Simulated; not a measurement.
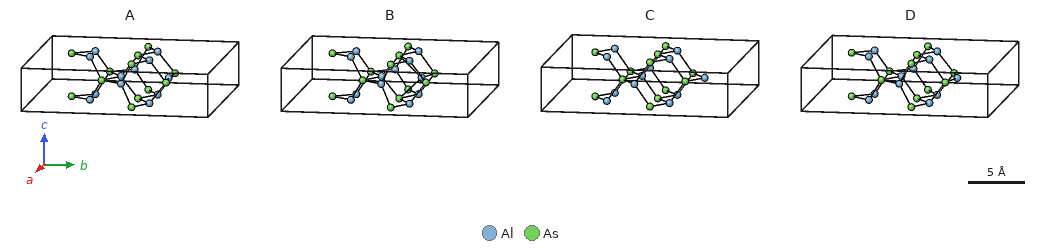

4 geometries from one relaxation of a wire of composition AlAs, in shuffled order. A ball-and-stick model of the cell of the calculation, with the vacuum cut short (origin shifted), seen slightly off an axis.

Case: wire along [1 1 0], 16 atoms a period.

These are results of DFT PBEsol, scalar-relativistic, plane waves, PAW, not measurements. Settings: plane-wave cutoff 420 eV; k-point mesh 1 × 1 × 8; occupations gaussian; smearing width 0.05 eV; collinear spin; cell relaxed at fixed a, b, alpha, beta, gamma; force threshold 0.02 eV/Å; at most 45 steps.

### Put them in the order of the run, from the start to the converged end.

C, D, A, B. They are steps 0, 4, 8, 15, at +4.799 eV per cell of the calculation, +0.847 eV per cell of the calculation, +0.130 eV per cell of the calculation relative to the last. The largest move relative to the centre of the atoms is that of an Al atom, 2.09 Å. Largest moves by element: Al 2.09 Å, As 0.47 Å. Along the periodic axis the drawn cell goes c 4.013 → 3.906 Å (−2.7 %). Near-neighbour distances that change, for instance: Al–As 4.705 → 2.820 Å, Al–As 2.457 → 2.716 Å, Al–As 2.457 → 2.365 Å, Al–As 2.457 → 2.520 Å. New bonds form, among them: Al–As (4.71 → 2.82 Å). Bond angles that change, for instance: Al–As–Al 109.5° → 72.3°, As–Al–As 109.5° → 140.8°, Al–As–Al 109.5° → 81.4°. After 14 accepted moves (15 points after the start) the energy has fallen by 4.799 eV per cell of the calculation. The largest force component goes from 1.5 to 0.014 eV/Å. At 1 point the geometry stayed and the basis and grid were re-selected for the new cell (energy shift of 1.4 meV per cell of the calculation at most each time). The program noted that the starting moments weren't kept. The run may lie on a higher electronic state than the lowest, so the end point isn't shown to be the ground-state structure.

Time and hardware: the PBEsol cell relaxation behind this (16 atoms in its input) needed 6.3 min of wall time on 4 threads of AMD EPYC 9R45 (Zen 5), with a peak memory of 4 GiB. Launch command: `dft run input.yaml --threads 4 --pin off --max-ram 11264MiB --backend cpu --events-out ev --progress --plain --runs-dir out`. The host was shared with other jobs. The program was a development build.
